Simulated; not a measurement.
B5N5O: single-point calculation (part 1 of 2)

B5N5O (slab, 11 atoms in the cell), computed with DFT PBE+D3(BJ), scalar-relativistic, plane waves, PAW, spin-polarised.

The structure derives from an entry of the Crystallography Open Database. It belongs to a series of runs on one base structure; here: O lifted by +0.30 A from its best place. Figures and captions count atoms from 1; the log counts them from 0 in places.

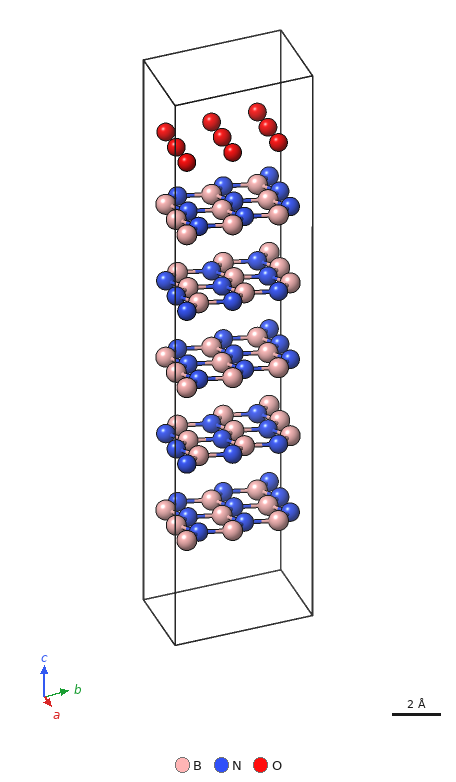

*The structure as given in the input (ball-and-stick view of the 3 × 3 repeat of the cell, with the vacuum cut short, seen slightly off an axis). An atom can appear more than once, as a periodic image.*

## Results in brief

```json
{"quantity": "outcome", "value": "converged"}
{"quantity": "electrons treated", "value": "46"}
{"quantity": "free energy", "value": "−3275.8453 eV"}
{"quantity": "vacuum level above the Fermi level, top face", "value": "7.55 eV"}
{"quantity": "vacuum level above the Fermi level, bottom face", "value": "5.75 eV"}
{"quantity": "Fermi energy", "value": "−0.269 eV"}
{"quantity": "gap on the k-point mesh", "value": "0.12 eV"}
{"quantity": "net moment of the cell", "value": "2.00 μB"}
{"quantity": "integrated absolute moment", "value": "2.01 μB"}
{"quantity": "work function (upper face)", "value": "7.55 eV"}
{"quantity": "largest force (length of the vector)", "value": "0.168 eV/Å"}
{"quantity": "hardware", "value": "2 threads of AMD EPYC (Zen 3), 32 GiB of memory available, shared host"}
{"quantity": "wall time", "value": "19 s (CPU time 38 s)"}
{"quantity": "peak memory", "value": "0.57 GiB"}
```

## Remarks

The program warns: no lower state was ruled out; the exchange-correlation potential is rough where the density is thin.

## The input
```yaml
crystal:
  lattice:
    - [2.5064382241, 0.0, 0.0]
    - [-1.253219112, 2.1706391751, 0.0]
    - [0.0, 0.0, 32.2336900623]
  atoms:
    - { symbol: B, position: [0.6666666667, 0.3333333333, 0.2636992533] }
    - { symbol: "N", position: [0.3333333333, 0.6666666667, 0.2636992533] }
    - { symbol: B, position: [0.3333333333, 0.6666666667, 0.3663379059] }
    - { symbol: "N", position: [0.6666666667, 0.3333333333, 0.3663379059] }
    - { symbol: B, position: [0.6666666667, 0.3333333333, 0.4689765584] }
    - { symbol: "N", position: [0.3333333333, 0.6666666667, 0.4689765584] }
    - { symbol: B, position: [0.3333333333, 0.6666666667, 0.571615211] }
    - { symbol: "N", position: [0.6666666667, 0.3333333333, 0.571615211] }
    - { symbol: B, position: [0.6666666667, 0.3333333333, 0.6742538636] }
    - { symbol: "N", position: [0.3333333333, 0.6666666667, 0.6742538636] }
    - { symbol: O, position: [0.6666666667, 0.3333333333, 0.7714294059], spin: 2.0 }
basis:
  ecutwfc: 420
kpoints:
  mp_grid: { grid: [12, 12, 1] }
hamiltonian:
  xc: pbe
  dispersion: d3bj
scf:
  occupations: { method: gaussian, width: 0.05 }
output:
  forces: true
  stress: true
  eigenvalues: true
  populations: true
  write_density: true
  write_potential: true
  elf: true
  volumetric_format: npy
magnetization:
  spin_polarized: true
efield:
  axis: 3
  dipole_correction: true
  ramp_width: 0.04
```

Launched with:
```bash
dft run input.yaml --threads 2 --pin off --max-ram 5120MiB --backend cpu --events-out ev --progress --plain --runs-dir out
```

## Output
```
Engine: dft, x86_64-unknown-linux-gnu
Pseudopotentials: kind: paw
Pseudopotential: B, paw, valence charge 3, recommended cutoff 420 eV (normal), B.paw
Pseudopotential: N, paw, valence charge 5, recommended cutoff 420 eV (normal), N.paw
Pseudopotential: O, paw, valence charge 6, recommended cutoff 420 eV (normal), O.paw
Functional definition: PBE
  parameter kappa = 0.804
  parameter beta = 0.06672455060314922
  exchange = pbe_x(kappa = kappa, mu = beta*pi^2/3)
  correlation = pbe_c(beta = beta)
Crystal: 11 atoms, lattice volume = 175.370 Å³
Basis set: ecut = 420 eV, 3389 PW (Γ), exchange–correlation on 36×36×432 points (8 copies of the dense FFT grid, shifted against one another)
Bands: 35, of which v1, the nominal top of the filled ones, is band 23 counted from 1 (22 counted from 0)
Symmetry: 6 space group operations
k-points: 19 of 144 (time reversal used)
Non-local potential: B, projectors of the file, l = 0: 2, l = 1: 2, l = 2: 1
Non-local potential: N, projectors of the file, l = 0: 2, l = 1: 2, l = 2: 1
Non-local potential: O, projectors of the file, l = 0: 2, l = 1: 2, l = 2: 1
PAW form: soft (Blöchl's): semilocal exchange-correlation on the pseudo side does not see the compensation charge
PAW one-centre angular grid: B, 110 points (default); XC on 64 Gauss nodes
PAW one-centre angular grid: N, 110 points (default); XC on 64 Gauss nodes
PAW one-centre angular grid: O, 110 points (default); XC on 64 Gauss nodes
Starting moments: Σ|m| = 2 μB on 1 of 11 sites
Initial wavefunctions: pseudopotential atomic-orbital guess
Functional: x = pbe(κ = 0.804, μ = 0.2195149727645171), c = pbe(β = 0.06672455060314922)
SCF iter   1: F=—  HF=-3284.455732 eV  |F-HF|=—  |Δ(HF+E_count)|=         —  Δρ=6.01e-2 (↑5.99e-2 ↓6.01e-2)  dr2=2.50e1  dr2_m=5.80e-2  M=2.000 μB ∫|m|=2.003 μB  β_m=1.00  ethr=3.10e-3  p=0.000 e·Å  D=6.89e-7 V/Å  ΔV_dip=-0.00 eV  dr2_dipole=6.25e-4  V_vac-E_F(+/−)=7.90/7.90 eV  ⟨swp⟩=8.1  Hψ=6909  notcnv=0  defer=7
efield: sawtooth ramp at fractional position 0.9976 (placed from the atoms, in the widest stretch of the axis that holds none; the zero of the levels goes with the place), width 0.0400; the density the first Hamiltonian is built on has a dipole p = 0.000 e·Å; the dipole correction subtracts the counter field D = 6.89e-7 V/Å, which shifts the + side's vacuum level by -0.00 eV against the − side's; the planar-averaged density in the ramp window peaks in size at 1.8e-6 e/Å³
preconditioner: auto → Resta (q_TF=auto, 2.183 Å⁻¹)  ε∞=2.3  [insulator: Δε(μ)=0.132 eV  Ē_g=16.509 eV  σ=0.050 eV  W_gap=0.68  n_scr=22 (ndim 8)  ℏωp=19.0 eV  f_vac=0.392  D(μ)=0.47/eV (n_scr^D=6)  ε∞_Penn≈2.3  vacuum switching on, ρ_ref=2.0e-2 e/Å³]
spin=Collinear: Resta preconditioning applied to the charge; magnetization (m = ρ↑ − ρ↓) channel mixes plain (no charge-response kernel on spin).
SCF iter   2: F=—  HF=-3278.059734 eV  |F-HF|=—  |Δ(HF+E_count)|=    6.40e0  Δρ=3.04e-2 (↑3.04e-2 ↓3.04e-2)  dr2=6.40e0  dr2_m=2.83e-3  M=2.000 μB ∫|m|=2.005 μB  β_m=1.00  ethr=3.10e-3  p=-0.002 e·Å  D=-2.04e-3 V/Å  ΔV_dip=0.07 eV  dr2_dipole=1.75e-4  V_vac-E_F(+/−)=7.76/7.70 eV  ⟨swp⟩=3.0  Hψ=2915  notcnv=0  defer=211  κ⁻¹=1.0e0(r=1)
SCF iter   3: F=—  HF=-3276.168750 eV  |F-HF|=—  |Δ(HF+E_count)|=    1.89e0  Δρ=1.96e-2 (↑1.59e-2 ↓1.96e-2)  dr2=4.96e0  dr2_m=4.96e-2  M=1.752 μB ∫|m|=1.766 μB  β_m=0.30  ethr=3.10e-3  p=-0.005 e·Å  D=-5.14e-3 V/Å  ΔV_dip=0.17 eV  dr2_dipole=2.89e0  V_vac-E_F(+/−)=7.34/7.18 eV  ⟨swp⟩=3.4  Hψ=2899  notcnv=0  defer=210  κ⁻¹=2.3e-1(r=2)
SCF iter   4: F=—  HF=-3276.121944 eV  |F-HF|=—  |Δ(HF+E_count)|=   4.68e-2  Δρ=1.45e-2 (↑1.44e-2 ↓1.45e-2)  dr2=9.86e-1  dr2_m=7.38e-3  M=1.999 μB ∫|m|=2.004 μB  β_m=1.00  ethr=3.10e-3  p=-0.051 e·Å  D=-5.30e-2 V/Å  ΔV_dip=1.71 eV  dr2_dipole=3.86e-3  V_vac-E_F(+/−)=7.72/6.01 eV  ⟨swp⟩=2.2  Hψ=1726  notcnv=0  defer=218  κ⁻¹=7.0e-3(r=3)
SCF iter   5: F=—  HF=-3275.848689 eV  |F-HF|=—  |Δ(HF+E_count)|=   2.73e-1  Δρ=2.60e-3 (↑2.38e-3 ↓2.60e-3)  dr2=9.92e-2  dr2_m=1.31e-4  M=2.000 μB ∫|m|=2.009 μB  β_m=1.00  ethr=2.14e-3  p=-0.122 e·Å  D=-1.26e-1 V/Å  ΔV_dip=4.07 eV  dr2_dipole=4.40e-2  V_vac-E_F(+/−)=7.64/3.56 eV  ⟨swp⟩=3.8  Hψ=2766  notcnv=0  defer=231  κ⁻¹=3.1e-4(r=4)
SCF iter   6: F=—  HF=-3275.857569 eV  |F-HF|=—  |Δ(HF+E_count)|=   8.88e-3  Δρ=1.84e-3 (↑1.79e-3 ↓1.84e-3)  dr2=7.83e-2  dr2_m=7.09e-6  M=2.000 μB ∫|m|=2.008 μB  β_m=1.20  ethr=2.16e-4  p=-0.124 e·Å  D=-1.28e-1 V/Å  ΔV_dip=4.11 eV  dr2_dipole=4.27e-2  V_vac-E_F(+/−)=7.62/3.51 eV  ⟨swp⟩=1.9  Hψ=1723  notcnv=0  defer=231
Mixer restart at iter 6: flushing history
spin-set hold released at iteration 6 (site moments contracting): the magnetisation degrees of freedom join the quasi-Newton model from the next iteration; the mixer history was flushed
SCF iter   7: F=—  HF=-3275.844716 eV  |F-HF|=—  |Δ(HF+E_count)|=   1.29e-2  Δρ=2.02e-3 (↑1.29e-3 ↓2.02e-3)  dr2=3.37e-2  dr2_m=1.13e-3  M=1.973 μB ∫|m|=1.980 μB  β_m=1.20  ethr=1.70e-4  p=-0.084 e·Å  D=-8.68e-2 V/Å  ΔV_dip=2.80 eV  dr2_dipole=9.31e-4  V_vac-E_F(+/−)=7.51/4.71 eV  ⟨swp⟩=4.1  Hψ=1746  notcnv=0  defer=232  κ⁻¹=1.0e0(r=1)
density mixer auto → broyden: gapped, with many states about μ (density of states about μ 0.35 of a free-electron gas's, 22 screened modes)
SCF iter   8: F=—  HF=-3275.844964 eV  |F-HF|=—  |Δ(HF+E_count)|=   2.48e-4  Δρ=1.14e-3 (↑9.38e-4 ↓1.14e-3)  dr2=1.12e-2  dr2_m=3.64e-4  M=1.999 μB ∫|m|=2.007 μB  β_m=1.20  ethr=7.32e-5  p=-0.080 e·Å  D=-8.23e-2 V/Å  ΔV_dip=2.65 eV  dr2_dipole=5.06e-3  V_vac-E_F(+/−)=7.59/4.94 eV  ⟨swp⟩=3.1  Hψ=1863  notcnv=0  defer=210  κ⁻¹=5.0e-2(r=2)
SCF iter   9: F=—  HF=-3275.844621 eV  |F-HF|=—  |Δ(HF+E_count)|=   3.44e-4  Δρ=6.57e-4 (↑5.52e-4 ↓6.57e-4)  dr2=3.83e-3  dr2_m=1.45e-4  M=1.992 μB ∫|m|=2.003 μB  β_m=1.20  ethr=2.44e-5  p=-0.057 e·Å  D=-5.85e-2 V/Å  ΔV_dip=1.89 eV  dr2_dipole=1.38e-4  V_vac-E_F(+/−)=7.53/5.64 eV  ⟨swp⟩=3.9  Hψ=1892  notcnv=0  defer=208  κ⁻¹=5.9e-3(r=3)
SCF iter  10: F=—  HF=-3275.845048 eV  |F-HF|=—  |Δ(HF+E_count)|=   4.27e-4  Δρ=3.64e-4 (↑2.92e-4 ↓3.64e-4)  dr2=9.45e-4  dr2_m=2.96e-5  M=1.998 μB ∫|m|=2.011 μB  β_m=1.20  ethr=8.33e-6  p=-0.057 e·Å  D=-5.86e-2 V/Å  ΔV_dip=1.89 eV  dr2_dipole=9.40e-5  V_vac-E_F(+/−)=7.56/5.67 eV  ⟨swp⟩=1.5  Hψ=1654  notcnv=0  defer=199  κ⁻¹=1.9e-3(r=4)
SCF iter  11: F=—  HF=-3275.845259 eV  |F-HF|=—  |Δ(HF+E_count)|=   2.11e-4  Δρ=1.03e-4 (↑1.03e-4 ↓9.81e-5)  dr2=8.02e-5  dr2_m=1.75e-6  M=1.998 μB ∫|m|=2.010 μB  β_m=1.20  ethr=2.05e-6  p=-0.053 e·Å  D=-5.49e-2 V/Å  ΔV_dip=1.77 eV  dr2_dipole=1.02e-5  V_vac-E_F(+/−)=7.55/5.78 eV  ⟨swp⟩=3.1  Hψ=1932  notcnv=0  defer=199  κ⁻¹=3.3e-4(r=5)
SCF iter  12: F=—  HF=-3275.845313 eV  |F-HF|=—  |Δ(HF+E_count)|=   5.44e-5  Δρ=6.77e-5 (↑5.76e-5 ↓6.77e-5)  dr2=4.77e-5  dr2_m=6.96e-7  M=1.998 μB ∫|m|=2.010 μB  β_m=1.20  ethr=1.74e-7  p=-0.055 e·Å  D=-5.65e-2 V/Å  ΔV_dip=1.82 eV  dr2_dipole=1.61e-5  V_vac-E_F(+/−)=7.55/5.73 eV  ⟨swp⟩=2.0  Hψ=1676  notcnv=0  defer=199  κ⁻¹=5.9e-5(r=6)
SCF iter  13: F=—  HF=-3275.845330 eV  |F-HF|=—  |Δ(HF+E_count)|=   1.66e-5  Δρ=7.30e-5 (↑3.17e-5 ↓7.30e-5)  dr2=8.86e-5  dr2_m=1.83e-6  M=1.997 μB ∫|m|=2.009 μB  β_m=1.20  ethr=1.04e-7  p=-0.053 e·Å  D=-5.49e-2 V/Å  ΔV_dip=1.77 eV  dr2_dipole=5.29e-5  V_vac-E_F(+/−)=7.54/5.77 eV  ⟨swp⟩=2.1  Hψ=1610  notcnv=0  defer=199  κ⁻¹=3.7e-5(r=7)
SCF iter  14: F=—  HF=-3275.845323 eV  |F-HF|=—  |Δ(HF+E_count)|=   7.07e-6  Δρ=1.32e-5 (↑1.32e-5 ↓1.32e-5)  dr2=1.82e-6  dr2_m=6.48e-8  M=1.998 μB ∫|m|=2.010 μB  β_m=1.20  ethr=1.04e-7  p=-0.054 e·Å  D=-5.60e-2 V/Å  ΔV_dip=1.81 eV  dr2_dipole=1.83e-7  V_vac-E_F(+/−)=7.55/5.74 eV  ⟨swp⟩=1.4  Hψ=1352  notcnv=0  defer=199  κ⁻¹=3.8e-6(r=8)
SCF iter  15: F=—  HF=-3275.845323 eV  |F-HF|=—  |Δ(HF+E_count)|=   5.60e-7  Δρ=9.60e-6 (↑6.13e-6 ↓9.60e-6)  dr2=8.02e-7  dr2_m=2.15e-8  M=1.998 μB ∫|m|=2.010 μB  β_m=1.20  ethr=3.95e-9  p=-0.054 e·Å  D=-5.59e-2 V/Å  ΔV_dip=1.80 eV  dr2_dipole=2.59e-7  V_vac-E_F(+/−)=7.55/5.74 eV  ⟨swp⟩=2.2  Hψ=1853  notcnv=0  defer=199  κ⁻¹=5.4e-6(r=8)
iter 16 met the thresholds in force, and the SCF goes on: an eigenvalue changes by 5.55 meV, over its tolerance of 0.50 meV (output.eigenvalues, Limitations)
SCF iter  16: F=-3275.845323 eV  HF=-3275.845323 eV  |F-HF|=5.86e-8  |Δ(HF+E_count)|=   1.25e-7  Δρ=3.83e-6 (↑3.13e-6 ↓3.83e-6)  dr2=9.68e-8  dr2_m=2.60e-9  M=1.998 μB ∫|m|=2.010 μB  β_m=1.20  ethr=2.17e-10  p=-0.054 e·Å  D=-5.59e-2 V/Å  ΔV_dip=1.80 eV  dr2_dipole=4.43e-8  V_vac-E_F(+/−)=7.55/5.74 eV  ⟨swp⟩=27.4  Hψ=13038  notcnv=0  κ⁻¹=1.5e-6(r=8)
iter 17 met the thresholds in force, and the SCF goes on: an eigenvalue changes by 1.23 meV, over its tolerance of 0.50 meV (output.eigenvalues, Limitations)
SCF iter  17: F=-3275.845323 eV  HF=-3275.845323 eV  |F-HF|=1.37e-8  |Δ(HF+E_count)|=   2.52e-8  Δρ=1.85e-6 (↑1.81e-6 ↓1.85e-6)  dr2=1.39e-8  dr2_m=5.53e-11  M=1.998 μB ∫|m|=2.010 μB  β_m=1.00  ethr=2.10e-10  p=-0.054 e·Å  D=-5.59e-2 V/Å  ΔV_dip=1.80 eV  dr2_dipole=2.44e-9  V_vac-E_F(+/−)=7.55/5.75 eV  ⟨swp⟩=8.4  Hψ=7621  notcnv=0
Mixer restart at iter 17: flushing history
SCF iter  18: F=-3275.845323 eV  HF=-3275.845323 eV  |F-HF|=2.13e-7  |Δ(HF+E_count)|=   4.20e-8  Δρ=2.56e-6 (↑7.53e-7 ↓2.56e-6)  dr2=1.34e-7  dr2_m=1.98e-9  M=1.998 μB ∫|m|=2.010 μB  β_m=1.00  ethr=3.02e-11  p=-0.054 e·Å  D=-5.58e-2 V/Å  ΔV_dip=1.80 eV  dr2_dipole=8.44e-8  V_vac-E_F(+/−)=7.55/5.75 eV  ⟨swp⟩=2.0  Hψ=1989  notcnv=0  κ⁻¹=1.0e0(r=1)
SCF iter  19: F=-3275.845323 eV  HF=-3275.845323 eV  |F-HF|=1.68e-7  |Δ(HF+E_count)|=   8.13e-9  Δρ=3.02e-6 (↑1.22e-6 ↓3.02e-6)  dr2=1.53e-7  dr2_m=2.27e-9  M=1.998 μB ∫|m|=2.010 μB  β_m=1.00  ethr=3.02e-11  p=-0.054 e·Å  D=-5.59e-2 V/Å  ΔV_dip=1.80 eV  dr2_dipole=1.96e-8  V_vac-E_F(+/−)=7.55/5.75 eV  ⟨swp⟩=2.0  Hψ=1886  notcnv=0  κ⁻¹=3.7e-2(r=2)
SCF iter  20: F=-3275.845323 eV  HF=-3275.845323 eV  |F-HF|=1.80e-8  |Δ(HF+E_count)|=   1.02e-8  Δρ=9.94e-7 (↑6.53e-7 ↓9.94e-7)  dr2=1.83e-8  dr2_m=1.28e-10  M=1.998 μB ∫|m|=2.010 μB  ethr=3.02e-11  p=-0.054 e·Å  D=-5.59e-2 V/Å  ΔV_dip=1.80 eV  dr2_dipole=6.13e-10  V_vac-E_F(+/−)=7.55/5.75 eV  ⟨swp⟩=7.6  Hψ=7757  notcnv=0
SCF 1 converged in 20 iterations: F = -3275.845323 eV  dr2 = 1.83e-8
  greatest PAW one-centre occupation: 0.899 electrons in one spin orbital (limit 2), on the O atom at site 10 (counted from 0), in its partial waves of l = 0
```

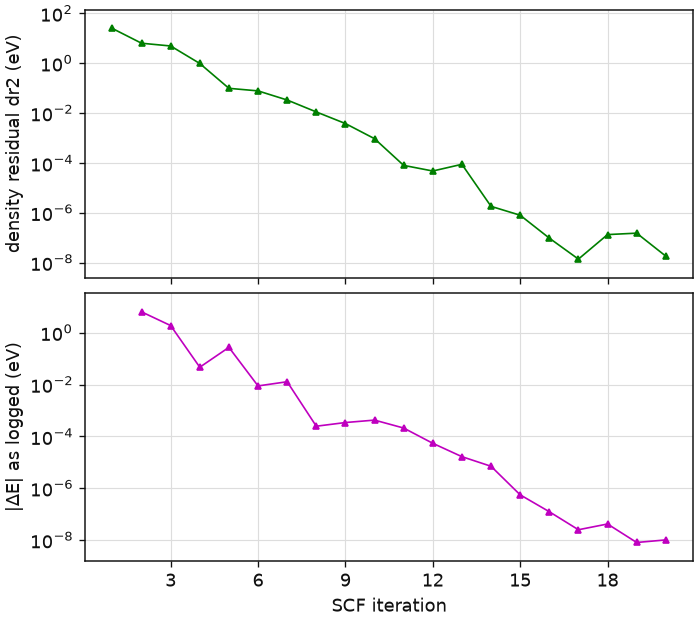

*Convergence of the self-consistent field: density residual dr2 and size of the energy change against the SCF iteration.*

The residual comes down, with one marked jump up, by a factor of about 10, at step 18.
